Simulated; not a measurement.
Input structure:

```
Cs H
1.0
     4.45785    0.00000    0.00000
     0.00000    4.45785    0.00000
     0.00000    0.00000    6.47587
Cs H
2 2
Direct
  0.00000 0.00000 0.00000
  0.50000 0.50000 0.50000
  0.50000 0.50000 0.00000
  0.00000 0.00000 0.50000
```

> Work out the structure from the coordinates.

It has the composition CsH. Space group I4/mmm (No. 139), lattice body-centred tetragonal. The cell has 4 atoms, namely 2 Cs, 2 H. Around each Cs lie six H in an octahedral arrangement at 3.15 to 3.24 Å. Around each H lie six Cs in an octahedral arrangement at 3.15 to 3.24 Å. The bonds build a three-dimensional framework.

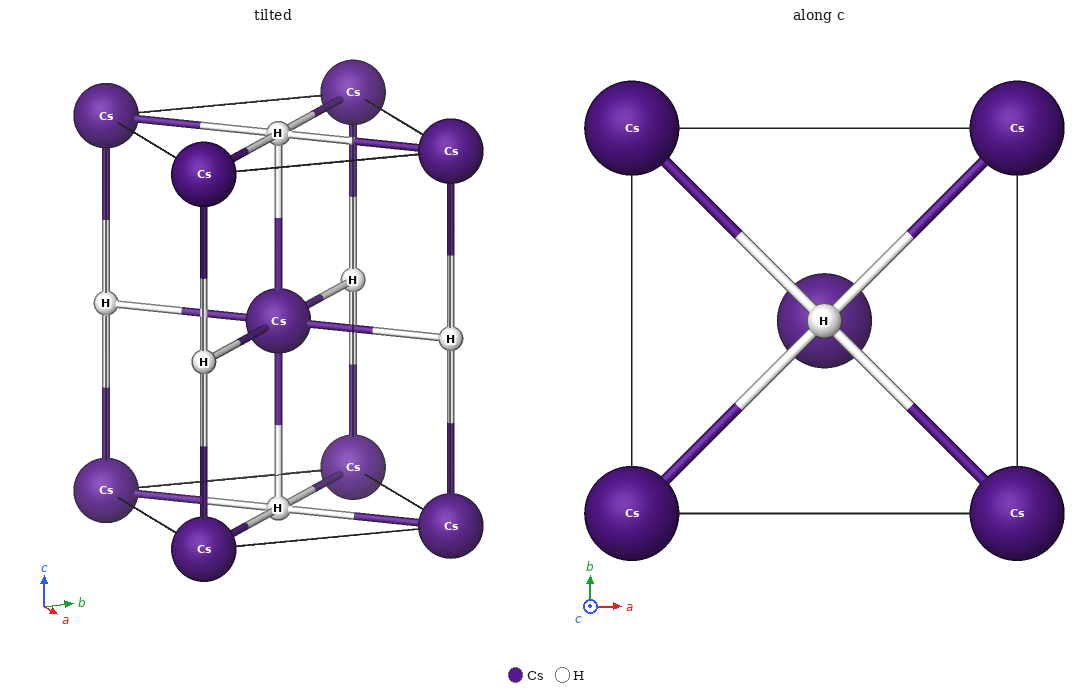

Ball-and-stick representation of a periodic structure, projected slightly off an axis and along the c axis. Thin lines show the conventional unit cell, with boundary atoms drawn in all their periodic places.

The initial geometry was a structure as deposited in the Crystallography Open Database. Later steps of the study changed the cell or its atoms. A calculation with the program used it as input.

Time and hardware: the run behind this (4 atoms in its input, 2 SCF iterations) took 7.9 s on one thread (processor not recorded). The program was a development build.
